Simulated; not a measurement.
The structure in question:

```cif
data_structure
_symmetry_space_group_name_H-M 'P 1'
_symmetry_Int_Tables_number 1
_cell_length_a 5.1397
_cell_length_b 5.1397
_cell_length_c 5.1397
_cell_angle_alpha 90.000
_cell_angle_beta 90.000
_cell_angle_gamma 90.000
_cell_volume 135.77
loop_
_atom_site_label
_atom_site_type_symbol
_atom_site_fract_x
_atom_site_fract_y
_atom_site_fract_z
_atom_site_occupancy
Sc1 Sc 0.00000 0.50000 0.00000 1
S1 S 0.00000 0.00000 0.00000 1
Sc2 Sc 0.00000 0.00000 0.50000 1
S2 S 0.00000 0.50000 0.50000 1
Sc3 Sc 0.50000 0.50000 0.50000 1
S3 S 0.50000 0.00000 0.50000 1
Sc4 Sc 0.50000 0.00000 0.00000 1
S4 S 0.50000 0.50000 0.00000 1
```

### Give a crystallographic description of this input.

Formula: ScS. It is face-centred cubic, space group Fm-3m (No. 225). Among the common structure types it is rock salt (NaCl type). Counting shared atoms by their share gives 4 Sc, 4 S, or 8 atoms. The polyhedra are ScS6 octahedra; they share corners and edges. The Sc atoms are each bonded to six S in an octahedral arrangement at 2.57 Å. Each S has six Sc in an octahedral arrangement at 2.57 Å. The bonds build a three-dimensional framework.

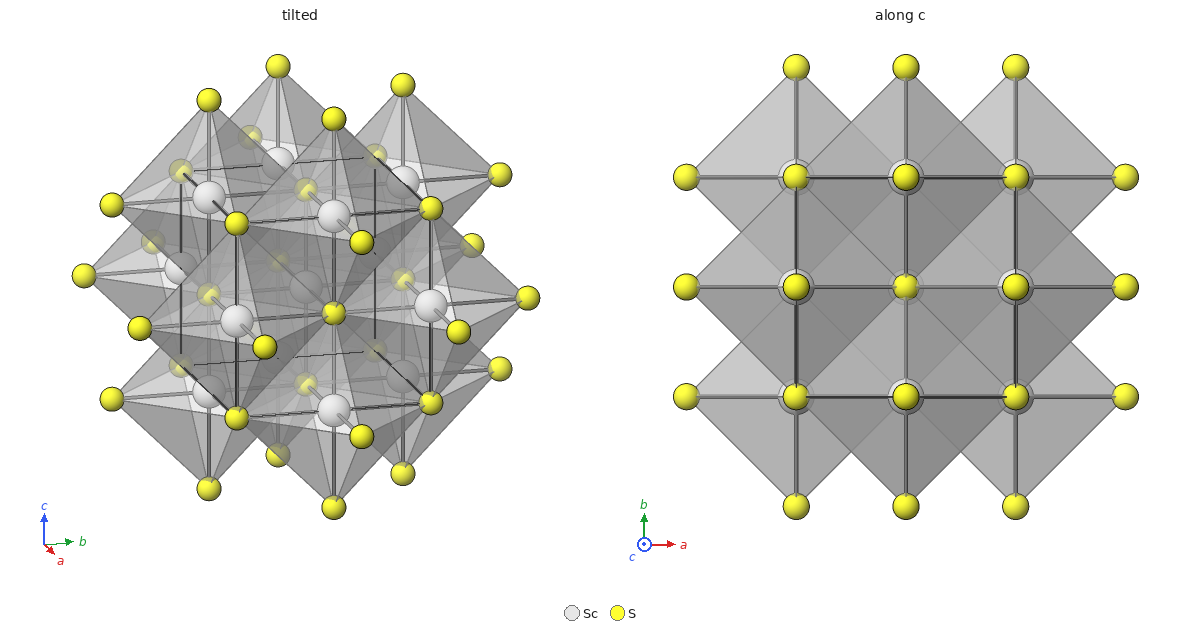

Structure drawing (polyhedral), viewed slightly off an axis and along the c axis. Thin lines show the conventional unit cell, with boundary atoms drawn in all their periodic places. Some neighbours outside the box are added. Colours: scandium white, sulfur yellow.

Its origin is a structure as deposited in the Crystallography Open Database. Later steps of the study changed the cell or its atoms. It went into a calculation with the program.

At this level of theory the cell isn't at rest (compressed, at 5 GPa), so its distances can differ from those at equilibrium, the more so the softer the solid.

The PBE single point behind this (4 atoms in its input) took 6.3 s on one thread (processor not recorded). The program was a development build.
